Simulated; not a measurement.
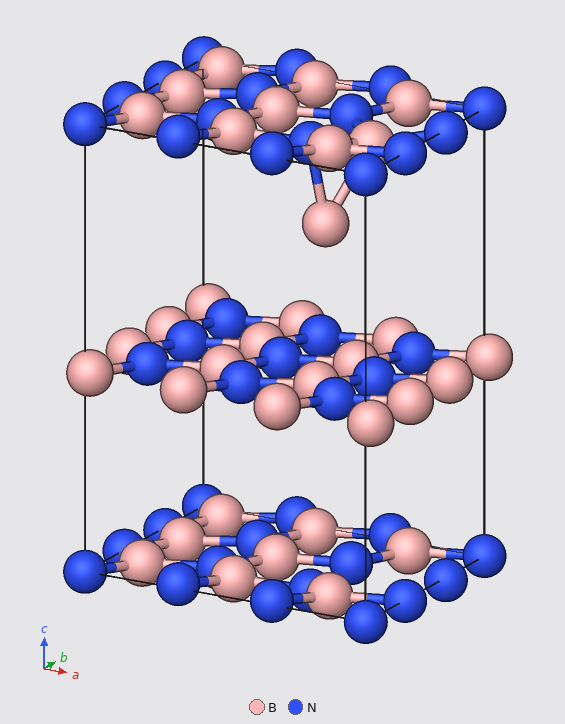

The image is a ball-and-stick drawing of a crystal, viewed slightly off an axis. The parallelepiped is the simulation cell. Cell: a = 7.537 Å, b = 7.537 Å, c = 8.343 Å, α = 90.00°, β = 90.00°, γ = 120.00°.

- The solid is B₁₉N₁₈.
- The structure is triclinic, space group P1.
- Content of the cell: 19 B, 18 N (Z = 1).
- The contacts within bonding distance build BN and B10N9 layers parallel to (001).

The structure was taken from a structure listed in the Materials Project, repeated into a supercell with a point defect put in. The atoms were relaxed in a fixed cell with DFT PBE, scalar-relativistic, plane waves, PAW.

Timing: a run of the PBE relaxation behind this took 5.2 min on 4 threads of Intel Xeon 6975P-C (Granite Rapids). Shared host; development build.
